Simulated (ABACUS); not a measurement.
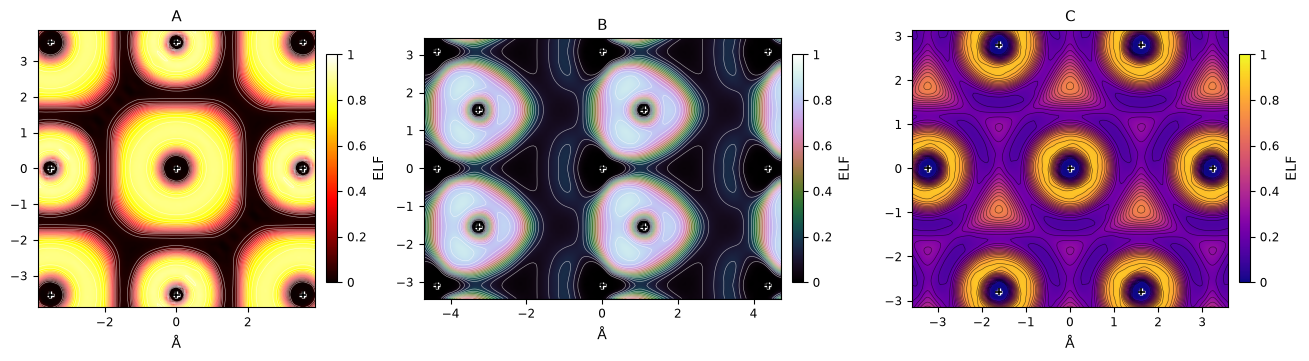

The electron localisation function of 3 systems, each on a plane through atoms (crosses mark nuclei in the plane).

The calculation used Kohn-Sham DFT of a periodic cell, PBEsol, PseudoDojo NC SR 0.4.1 PBEsol standard (ABACUS).

System 1: Zr, the (001) plane of the conventional cell. Space group P6₃/mmc; computed pressure about −3 GPa in this cell.

```
Zr
1.0
     3.23200    0.00000    0.00000
    -1.61600    2.79899    0.00000
     0.00000    0.00000    5.14700
Zr
2
Direct
  0.66667 0.33333 0.75000
  0.33333 0.66667 0.25000
```

System 2: KI, the (001) plane of the conventional cell. Space group Fm-3m.

```xyz
8
Lattice="7.0655 0.0000 0.0000 0.0000 7.0655 0.0000 0.0000 0.0000 7.0655" Properties=species:S:1:pos:R:3 pbc="T T T"
I     3.5328    0.0000    0.0000
I     0.0000    3.5328    0.0000
I     0.0000    0.0000    3.5328
I     3.5328    3.5328    3.5328
K     0.0000    0.0000    0.0000
K     3.5328    3.5328    0.0000
K     3.5328    0.0000    3.5328
K     0.0000    3.5328    3.5328
```

System 3: AlN, the (101) plane of the conventional cell. Space group F-43m; a cell that goes back to a database of computed crystals (as listed there, or changed since), not necessarily the ambient phase.

Q: Which map belongs to which system?

A: Panel A is system 2, KI: the plane holds I and K. K–I (3.53 Å): the ELF is about 0.25 at the midpoint and 0.05 at its lowest between the atoms; a closed-shell, largely ionic contact. Panel B is system 3, AlN: the plane holds Al and N. Al–N (1.89 Å): the ELF peaks at about 0.90 in the valence shell of N, 0.7 Å from its nucleus, and is about 0.85 at the midpoint. Panel C is system 1, Zr: the plane holds Zr. Zr–Zr (3.23 Å): the ELF is about 0.25 at the midpoint: no localised pair shows between them.

Run times: 3 timed runs behind this (PBEsol single point; inputs of 2 atoms) took 4.1 to 5.6 s of wall time each, on 4 MPI ranks of various AMD EPYC and Intel Xeon processors. Launch command: `OMP_NUM_THREADS=1 mpirun -np 4 abacus > log`. The hosts were shared with other jobs.
